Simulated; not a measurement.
**TaN: density, localisation and related maps**

```cif
data_structure
_symmetry_space_group_name_H-M 'P 1'
_symmetry_Int_Tables_number 1
_cell_length_a 5.0976
_cell_length_b 7.2091
_cell_length_c 3.0689
_cell_angle_alpha 90.028
_cell_angle_beta 146.186
_cell_angle_gamma 90.000
_cell_volume 62.76
loop_
_atom_site_label
_atom_site_type_symbol
_atom_site_fract_x
_atom_site_fract_y
_atom_site_fract_z
_atom_site_occupancy
Ta1 Ta 0.33333 0.16667 0.00000 1
Ta2 Ta 0.66667 0.83333 0.00000 1
Ta3 Ta 0.00000 0.50000 0.00000 1
N1 N 0.00000 0.00000 0.00000 1
N2 N 0.33333 0.66667 0.00000 1
N3 N 0.66667 0.33333 0.00000 1
```

Space group Immm (the run itself found P-1); changed on purpose from its base cell (band edges of the strained film's bulk); computed pressure about 16 GPa in this cell.

All numbers below come from an electronic-structure code, DFT PBE, scalar-relativistic, plane waves, PAW.

In a PAW calculation such maps are meaningful between the atoms, not at the nuclei.

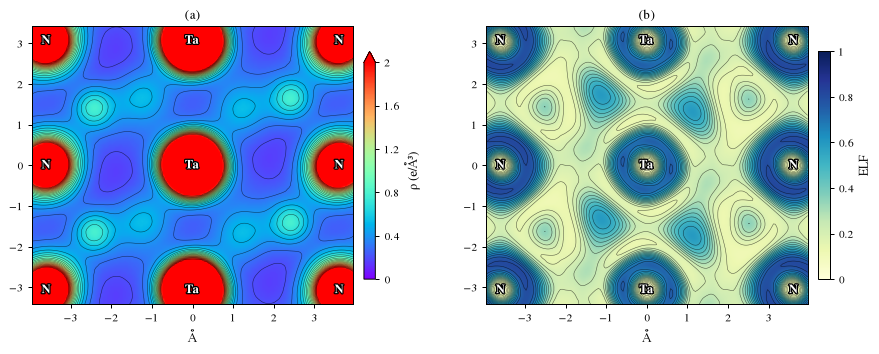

Figure 1. (a) valence charge density (pseudo); (b) ELF on the (101̄) plane of the calculation cell.

Read the bonding off the picture.

- The plane passes through Ta and N nuclei.
- Atoms just off the plane (Ta, 0.9 Å away and N, 0.9 Å away) can leave unmarked features too.
- Ta–Ta (3.07 Å): ρ at the midpoint is about 0.25 e/Å³; the ELF is about 0.20 at the midpoint (no shared electron pair shows on this line).
- Between the atoms the lowest density in this plane is 0.16 e/Å³.
- The features right at Ta lie inside the PAW spheres, where the map follows smoothed inner orbitals and isn't to be read closely.

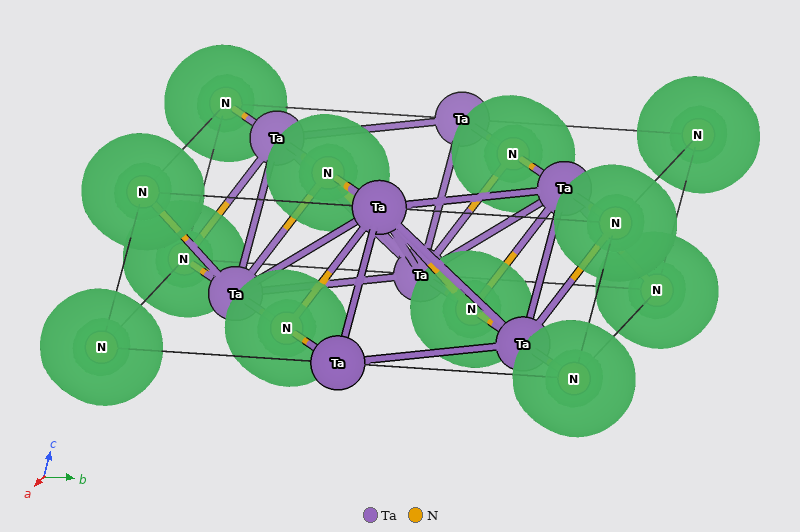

Figure 2. Isosurface of the ELF at 0.65 (green), seen slightly off an axis. Core shells and regions of very low density are left out. Sticks mark near contacts.

Describe the localisation domains.

The surface consists of three regions wrapped around N (the valence shell of each), counted in one cell of 6 atoms. Any copies at cell faces, edges or corners count once. Along the contacts the grid gives the following. Ta–N (2.08 Å): the ELF peaks at about 0.80 in the valence shell of N, 0.6 Å from its nucleus, and drops to about 0.20 between the two atoms (no shared electron pair shows on this line). Ta–Ta (2.94 Å): the ELF is about 0.35 at the midpoint.

Metal or insulator at this level of theory?

It has no gap at the Fermi level in this calculation; for some compounds with open d or f shells that is a failure of the functional, or of the magnetic order tried, and not a property.

Time and hardware: the PBE single point behind this (6 atoms in its input) took 5.3 s of wall time on 8 threads of Intel Xeon Platinum 8488C (Sapphire Rapids), with a peak memory of 0.91 GiB. Launch command: `dft run input.yaml --threads 8 --pin off --max-ram 20480MiB --backend cpu --events-out ev --progress --plain --runs-dir out`. The host was shared, so the time is rough. The program was a development build.
